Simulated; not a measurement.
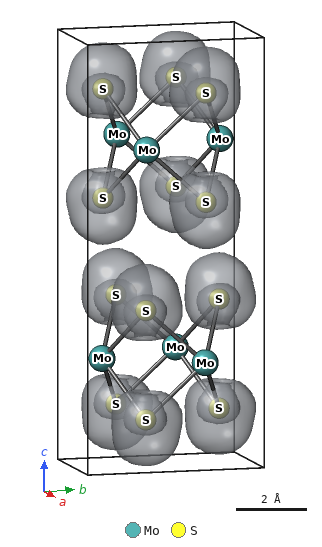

Figure. MoS₂. Isosurface of the ELF at 0.75 (grey), seen slightly off an axis. Core shells and regions of very low density are left out. Sticks mark near contacts.

Space group Cmcm; a cell that goes back to a database of computed crystals (as listed there, or changed since), not necessarily the ambient phase; started from the database structure prototype, which need not be the ambient phase; changed on purpose from its base cell (uniaxial y strain -4.7%); computed pressure about 7 GPa in this cell; computed without spin polarisation.

Method: DFT, r2SCAN, plane waves, PAW.

In a PAW calculation such maps are meaningful between the atoms, not at the nuclei.

```
CELL_PARAMETERS angstrom
3.17302 0.00000 0.00000
0.00000 5.23698 0.00000
0.00000 0.00000 12.43591
ATOMIC_POSITIONS crystal
Mo 0.50000 0.16581 0.25000
Mo 0.00000 0.66581 0.25000
Mo 0.00000 0.33419 0.75000
Mo 0.50000 0.83419 0.75000
S 0.00000 0.32941 0.37699
S 0.50000 0.82941 0.37699
S 0.50000 0.17059 0.87699
S 0.00000 0.67059 0.87699
S 0.00000 0.32941 0.12301
S 0.50000 0.82941 0.12301
S 0.50000 0.17059 0.62301
S 0.00000 0.67059 0.62301
```

> Describe the localisation domains.

At this value the surface marks out eight regions wrapped around S (the valence shell of each), counted in one cell of 12 atoms. Any copies at cell faces, edges or corners count once. Profiles from the grid: Mo–S (2.37 Å): the ELF peaks at about 0.85 in the valence shell of S, 0.8 Å from its nucleus, and is about 0.45 at the midpoint.

> Does the calculation give a band gap?

It is gapped, with a Kohn–Sham gap of 1.1 eV on the k-point mesh, an upper bound to the gap of this method.

Cost: the r2SCAN single point behind this (6 atoms in its input) took 11 s of wall time on 4 threads of Arm Neoverse V1, with a peak memory of 0.76 GiB. Launch command: `dft run input.yaml --threads 4 --pin off --max-ram 4608MiB --backend cpu --events-out ev --progress --plain --runs-dir out`. The host was shared, so the time is rough. The program was a development build.
